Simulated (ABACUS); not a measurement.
## GaP: geometry relaxation (part 2 of 2)

The same run, continued: GaP (2 atoms in the cell); Kohn-Sham DFT of a periodic cell, PW91, PseudoDojo NC SR 0.5 PBE stringent, no spin polarisation (ABACUS 3.10.1); cutoff 1551.05 eV, 6×6×6 k-mesh, fermi-dirac of 0.05 eV. The structure derives from an entry of the Crystallography Open Database.

Geometry of the input (Å; fractional positions):
```
0.0000  2.7252  2.7252
2.7252  0.0000  2.7252
2.7252  2.7252  0.0000
Ga 0.0000  0.0000  0.0000
P  0.7500  0.7500  0.7500
```

The program's output, continued
```
[... K-POINTS CARTESIAN COORDINATES: 4 rows ...]

[... K-POINTS DIRECT COORDINATES: 4 rows ...]

 SETUP PLANE WAVES FOR WAVE FUNCTIONS
     energy cutoff for wavefunc (unit:Ry) = 114
              fft grid for wave functions = [ 50, 50, 50 ]
                    number of plane waves = 6615
                         number of sticks = 463

 PARALLEL PW FOR WAVE FUNCTIONS
     PROC   COLUMNS(POT)             PW
        1            463           6615
 --------------- sum -------------------
        1            463           6615

 SETUP NONLOCAL PSEUDOPOTENTIALS IN PLANE WAVE BASIS
 Ga non-local projectors:
 projector 1 L=0
 projector 2 L=0
 projector 3 L=1
 projector 4 L=1
 projector 5 L=2
 projector 6 L=2
 P non-local projectors:
 projector 1 L=0
 projector 2 L=0
 projector 3 L=1
 projector 4 L=1
 projector 5 L=2
 projector 6 L=2
      TOTAL NUMBER OF NONLOCAL PROJECTORS = 36

 Init Non-Local PseudoPotential table :
 Init Non-Local-Pseudopotential done.

                                     npwx = 5817

 Make real space PAO into reciprocal space.
       max mesh points in Pseudopotential = 1001
     dq(describe PAO in reciprocal space) = 0.01
                                    max q = 1286

 number of pseudo atomic orbitals for Ga is 5
WARNING: norm of atomic wavefunction # 4 of atomic type Ga is 0.999997, renormalized
WARNING: norm of atomic wavefunction # 5 of atomic type Ga is 0.998668, renormalized

 number of pseudo atomic orbitals for P is 2
WARNING: norm of atomic wavefunction # 2 of atomic type P is 0.999977, renormalized

 -------------------------------------------
 SELF-CONSISTENT
 -------------------------------------------
                                 init_chg = atomic

 PW ALGORITHM --------------- ION=   1  ELEC=   1--------------------------------

 Notice: Threshold on eigenvalues was too large.
 hsover_error=0.26 > DRHO=0.0738023
 Origin diag ethr = 0.01
 New diag ethr = 0.000283855

 Density error is 0.0738742861682
                          Error Threshold = 0.000283854881412
----------------------------------------------------------
     Energy           Rydberg                 eV
----------------------------------------------------------
 E_KohnSham     -510.7643843453      -6949.3059625579
 E_Harris       -513.5478041600      -6987.1763319639
 E_Fermi        0.5930385897         8.0687039544
----------------------------------------------------------

 PW ALGORITHM --------------- ION=   1  ELEC=   2--------------------------------

 Density error is 0.00955763998561
                          Error Threshold = 0.000284131869878
----------------------------------------------------------
     Energy           Rydberg                 eV
----------------------------------------------------------
 E_KohnSham     -510.7782255435      -6949.4942817213
 E_Harris       -508.8849610171      -6923.7350963409
 E_Fermi        0.6248292079         8.5012375038
----------------------------------------------------------

 PW ALGORITHM --------------- ION=   1  ELEC=   3--------------------------------

 Density error is 0.000772758725964
                          Error Threshold = 3.67601537908e-05
----------------------------------------------------------
     Energy           Rydberg                 eV
----------------------------------------------------------
 E_KohnSham     -510.7801075712      -6949.5198880215
 E_Harris       -511.0054348213      -6952.5856225378
 E_Fermi        0.6249230321         8.5025140481
----------------------------------------------------------

 PW ALGORITHM --------------- ION=   1  ELEC=   4--------------------------------

 Density error is 1.00224892176e-05
                          Error Threshold = 2.97214894602e-06
----------------------------------------------------------
     Energy           Rydberg                 eV
----------------------------------------------------------
 E_KohnSham     -510.7801870666      -6949.5209696113
 E_Harris       -510.7472771882      -6949.0732077455
 E_Fermi        0.6278277643         8.5420349576
----------------------------------------------------------

 PW ALGORITHM --------------- ION=   1  ELEC=   5--------------------------------

 Density error is 1.28581556986e-06
                          Error Threshold = 3.85480354524e-08
----------------------------------------------------------
     Energy           Rydberg                 eV
----------------------------------------------------------
 E_KohnSham     -510.7801926703      -6949.5210458544
 E_Harris       -510.7726659655      -6949.4186397818
 E_Fermi        0.6282696661         8.5480473398
----------------------------------------------------------

 PW ALGORITHM --------------- ION=   1  ELEC=   6--------------------------------

 Density error is 3.21083499052e-08
                          Error Threshold = 4.94544449948e-09
----------------------------------------------------------
     Energy           Rydberg                 eV
----------------------------------------------------------
 E_KohnSham     -510.7801930683      -6949.5210512685
 E_Harris       -510.7825270842      -6949.5528071848
 E_Fermi        0.6284342536         8.5502866670
----------------------------------------------------------

 PW ALGORITHM --------------- ION=   1  ELEC=   7--------------------------------

 Density error is 3.44172320069e-09
                          Error Threshold = 1.23493653481e-10
----------------------------------------------------------
     Energy           Rydberg                 eV
----------------------------------------------------------
 E_KohnSham     -510.7801930750      -6949.5210513600
 E_KS(sigma->0) -510.7801930746      -6949.5210513541
 E_Harris       -510.7803307666      -6949.5229247511
 E_band         -61.3106907965       -834.1747431487
 E_one_elec     -467.1882315280      -6356.4219873242
 E_Hartree      234.1509288781       3185.7868247352
 E_xc           -56.0197884625       -762.1883238440
 E_Ewald        -221.7231019618      -3016.6975649153
 E_entropy(-TS) -0.0000000009        -0.0000000117
 E_descf        0.0000000000         0.0000000000
 E_exx          0.0000000000         0.0000000000
 E_Fermi        0.6284329272         8.5502686211
----------------------------------------------------------

 charge density convergence is achieved
 final etot is -6949.5210514 eV
 EFERMI = 8.5502686211 eV

 STATE ENERGY(eV) AND OCCUPATIONS    NSPIN == 1
 1/4 kpoint (Cartesian) = 0.0000 0.0000 0.0000 (5817 pws)
       1       -135.664     0.00925926
       2       -86.3434     0.00925926
       3       -86.3434     0.00925926
       4       -86.3434     0.00925926
       5       -6.73153     0.00925926
       6       -6.73153     0.00925926
       7       -6.73153     0.00925926
       8       -6.64143     0.00925926
       9       -6.64143     0.00925926
      10       -4.50779     0.00925926
      11        7.79053     0.00925926
      12        7.79053     0.00925926
      13        7.79053     0.00925926
      14        9.32635    1.68110e-09
      15        11.6722    7.07312e-30
      16        11.6722    7.07312e-30
      17        11.6722    7.07312e-30

 2/4 kpoint (Cartesian) = 0.030297 0.030297 0.030297 (5781 pws)
       1       -135.664      0.0740741
       2       -86.3434      0.0740741
       3       -86.3434      0.0740741
       4       -86.3434      0.0740741
       5       -6.75155      0.0740741
       6       -6.72438      0.0740741
       7       -6.72438      0.0740741
       8       -6.64128      0.0740741
       9       -6.64128      0.0740741
      10       -4.16459      0.0740741
      11        5.40853      0.0740741
      12        7.43475      0.0740741
      13        7.43475      0.0740741
      14        10.0393    8.62456e-15
      15        12.2033    1.38098e-33
      16        12.2033    1.38098e-33
      17        12.6962    7.22682e-38

 3/4 kpoint (Cartesian) = 0.060594 0.060594 0.060594 (5762 pws)
       1       -135.664      0.0740741
       2       -86.3434      0.0740741
       3       -86.3434      0.0740741
       4       -86.3434      0.0740741
       5       -6.78760      0.0740741
       6       -6.71293      0.0740741
       7       -6.71293      0.0740741
       8       -6.63802      0.0740741
       9       -6.63802      0.0740741
      10       -3.25399      0.0740741
      11        2.66756      0.0740741
      12        6.91658      0.0740741
      13        6.91658      0.0740741
      14        9.56412    1.15746e-10
      15        12.5892    6.13533e-37
      16        12.5892    6.13533e-37
      17        15.2204    8.58136e-60

 4/4 kpoint (Cartesian) = 0.090890 0.090890 0.090890 (5720 pws)
       1       -135.664      0.0370370
       2       -86.3434      0.0370370
       3       -86.3434      0.0370370
       4       -86.3434      0.0370370
       5       -6.80419      0.0370370
       6       -6.70898      0.0370370
       7       -6.70898      0.0370370
       8       -6.63455      0.0370370
       9       -6.63455      0.0370370
      10       -2.52971      0.0370370
      11        1.29631      0.0370370
      12        6.71117      0.0370370
      13        6.71117      0.0370370
      14        9.34146    4.97080e-09
      15        12.5087    1.53643e-36
      16        12.5087    1.53643e-36
      17        16.0022    6.95497e-67

------------------------------------------------------------------------------------------
 TOTAL-FORCE (eV/Angstrom)
------------------------------------------------------------------------------------------
                       Ga1         0.0000000000         0.0000000000         0.0000000000
                        P1         0.0000000000         0.0000000000         0.0000000000
------------------------------------------------------------------------------------------

----------------------------------------------------------------
 TOTAL-STRESS (KBAR)
----------------------------------------------------------------
         0.6191931312         0.0000000000        -0.0000000000
         0.0000000000         0.6191931312        -0.0000000000
         0.0000000000        -0.0000000000         0.6191931312
----------------------------------------------------------------
 TOTAL-PRESSURE: 0.619193 KBAR

 --------------------------------------------
 !FINAL_ETOT_IS -6949.5210513599795377 eV
 --------------------------------------------
```

File opt.log
```
       Step          Energy          fmax
LBFGS:    0    -6949.512284        0.296842
LBFGS:    1    -6949.515715        0.228775
LBFGS:    2    -6949.521051        0.008042
```

Trajectory as extended XYZ (Å, eV, eV/Å), 3 frames, from step=0 to step=2
```
2
Lattice="0.0000 2.7252 2.7252 2.7252 0.0000 2.7252 2.7252 2.7252 0.0000" Properties=species:S:1:pos:R:3:forces:R:3 step=0 energy=-6949.51228 pressure_GPa=2.35
Ga    0.0000    0.0000    0.0000    0.0000   0.0000   0.0000
P     4.0879    4.0879    4.0879    0.0000   0.0000   0.0000
2
Lattice="0.0000 2.7310 2.7310 2.7310 0.0000 2.7310 2.7310 2.7310 0.0000" Properties=species:S:1:pos:R:3:forces:R:3 step=1 energy=-6949.51572 pressure_GPa=1.80
Ga    0.0000    0.0000    0.0000    0.0000   0.0000   0.0000
P     4.0966    4.0966    4.0966    0.0000   0.0000   0.0000
2
Lattice="0.0000 2.7506 2.7506 2.7506 0.0000 2.7506 2.7506 2.7506 0.0000" Properties=species:S:1:pos:R:3:forces:R:3 step=2 energy=-6949.52105 pressure_GPa=0.06
Ga    0.0000    0.0000    0.0000    0.0000   0.0000   0.0000
P     4.1258    4.1258    4.1258    0.0000   0.0000   0.0000
```

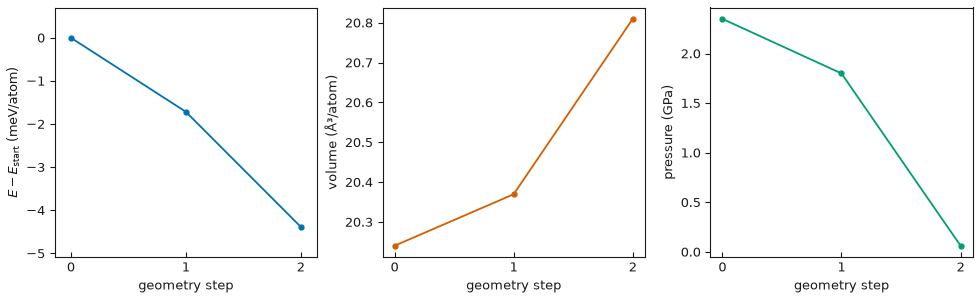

Figure 1. Progress of the relaxation, step by step (steps are counted from 0).

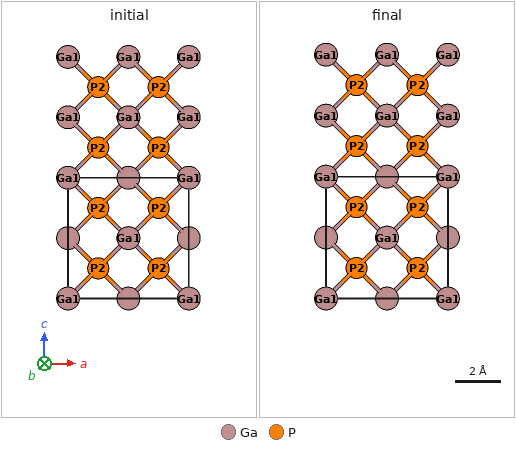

Figure 2. Before (left) and after (right) the relaxation, at one scale (ball-and-stick view of the cell 4 times as large as that of the calculation, set on its symmetry axes, repeated 1 × 1 × 2, along the b axis). The atoms keep their places relative to the cell (all moves are under 0.005 Å). Cell: a = b = c 5.450 → 5.501 Å (+0.9 %). Volume +2.8 %. Among the contacts that change: Ga1–P2 2.360 → 2.382 Å. The space group stays F-43m (No. 216). The energy falls by 4.4 meV per atom in 2 geometry steps. All forces vanish by symmetry, so only the cell relaxes. The pressure goes from 2.35 to 0.06 GPa. (Atoms are counted from 1 in the order of the input.)

Results in brief

- outcome: converged
- space group (tolerance 0.01 Å): F-43m (216)
- electrons treated: 26
- free energy: −6949.5211 eV
- Fermi energy: 8.550 eV
- gap on the k-point mesh: 1.54 eV
- pressure: 0.06 GPa
- final volume: 41.62 Å³
- largest force (length of the vector) at the end: under 0.001 eV/Å
- final cell: a = 3.890 Å, b = 3.890 Å, c = 3.890 Å, α = 60.00°, β = 60.00°, γ = 60.00°
- hardware: 4 threads of Intel Xeon (Sapphire Rapids), 16 GiB of memory available, shared host
